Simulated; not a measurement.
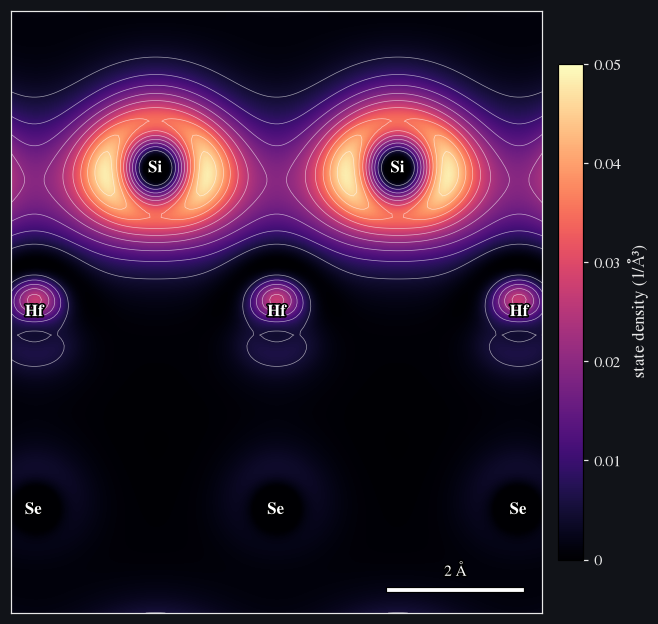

*HfSiSe. Density of the Kohn–Sham states from −12.3 to −8.2 eV about the Fermi level (the lower third of the occupied valence band), scaled to one electron a cell: a map on the (010) plane of the conventional cell.*

Space group P4/nmm; not relaxed (largest force 0.6 eV/Å); the calculation finds a residual pressure of about −2 GPa at this fixed cell.

These are results of DFT r2SCAN, scalar-relativistic, plane waves, PAW, not measurements.

Core electrons are frozen (PAW), so the fields are smoothed inside the atomic spheres.

### Describe these states.

Projected on a minimal set of atomic orbitals (Löwdin), they are Si 3s (50 %), Si 3p (25 %) and Hf 5d (10 %).
In space (atomic cells sized by Bader volumes) the density divides as Si about 85 %, Hf about 10 % and Se little.
It nearly vanishes midway along the shortest Hf–Se contact.

The run took 10 s on 2 threads of Intel(R) Xeon(R) 6975P-C (Granite Rapids) (shared host), peak memory 0.79 GiB.
